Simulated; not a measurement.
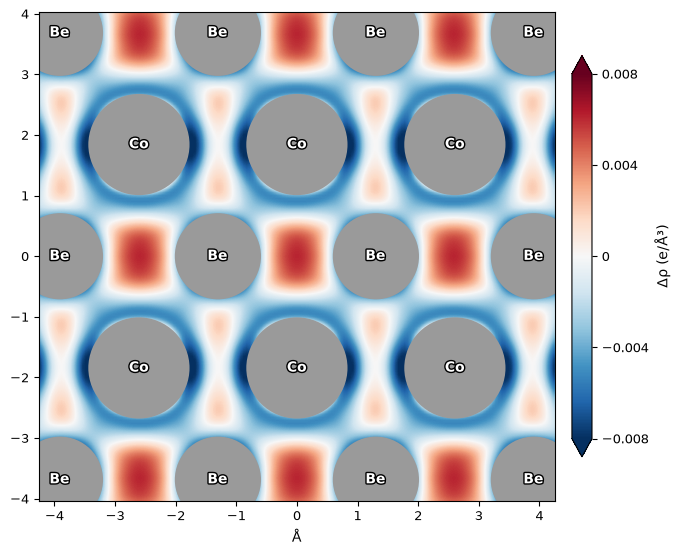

BeCo: difference of two self-consistent densities at the same geometry, ρ(r2SCAN) − ρ(PBEsol), on the (101̄) plane of the conventional cell. Grey discs cover the cores, where the PAW densities can't be compared. Cores are masked to 0.7 Å (Be) and 0.8 Å (Co).

Space group Pm-3m; spin-polarised. r2SCAN tends to overestimate the moments of metals.

Both runs: unnamed code, scalar-relativistic, plane waves and PAW, same cutoff, k-points and PAW files (made with PBE).

Q: How does the change of level move the electrons?

A: Against PBEsol, and outside the masked cores, the largest gain, 0.006 e/Å³, lies 1.3 Å from a beryllium nucleus and 1.8 Å from a cobalt one, and the largest loss, 0.008 e/Å³, lies 0.9 Å from a cobalt nucleus.
Bader charges are Be +1.43 and Co −1.43 e with PBEsol and Be +1.54 and Co −1.54 e with r2SCAN. Among metals such charges hang on how the charge between the atoms is shared out.
At this volume the pressure is −9 GPa with PBEsol and −7 GPa with r2SCAN.
The integrated |spin density| goes from 0.5 to 0.7 μB in the cell of the calculation, and part of the map comes from this change.

Run times: 24 s (r2SCAN) and 17 s (base cell), on 2 threads of Arm Neoverse N1 (shared host).
